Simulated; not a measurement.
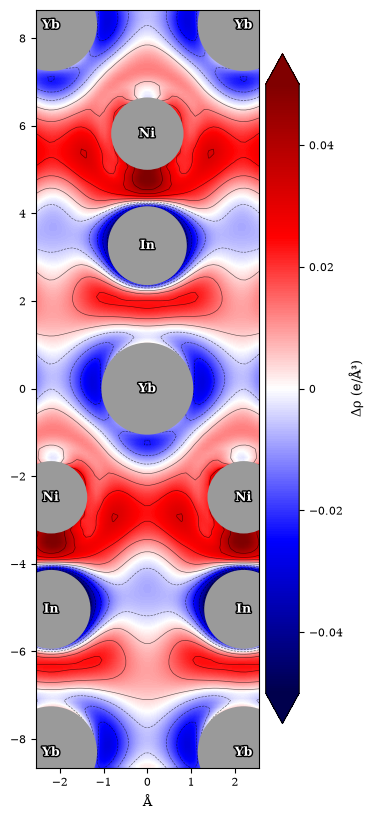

YbIn4Ni. Deformation density (self-consistent density less superposed neutral spherical atoms): a map on the (001) plane of the conventional cell, with grey discs over the atomic cores. Cores are masked to 1.0 Å (Yb), 0.9 Å (In) and 0.8 Å (Ni).

Space group Cmcm; spin-polarised. The f shell is treated without a Hubbard term, which puts its levels too near the Fermi level and can give the wrong valence.

Computed with DFT PBE, scalar-relativistic, plane waves, PAW.

Core electrons are frozen (PAW), so the fields are smoothed inside the atomic spheres.

Describe the bonding charge.

In–Ni (2.56 Å): Δρ is +0.04 e/Å³ at the midpoint. In–In (2.93 Å): Δρ is +0.02 e/Å³ at the midpoint (this contact isn't in the plane drawn). In–Yb (3.26 Å): Δρ is about zero at the midpoint. Ni–Yb (3.32 Å): Δρ is about zero at the midpoint. Over the whole cell, outside the masked cores, the largest gain, 0.05 e/Å³, lies 1.0 Å from a nickel nucleus and 1.5 Å from an indium one, and the largest loss lies at the edge of the masked core of In. The rearranged charge, half the integral of |Δρ|, is about 0.18 e an atom. Bader charges: Yb +1.27, In −0.30 to −0.09 and Ni −0.66 e. Among metals such charges hang on how the charge between the atoms is shared out.

Metal or insulator at this level?

It is a metal at this level of theory.

Cost of the run: 15 min on 2 threads of Arm Neoverse N1, with other jobs on the host, peak memory 3.1 GiB.
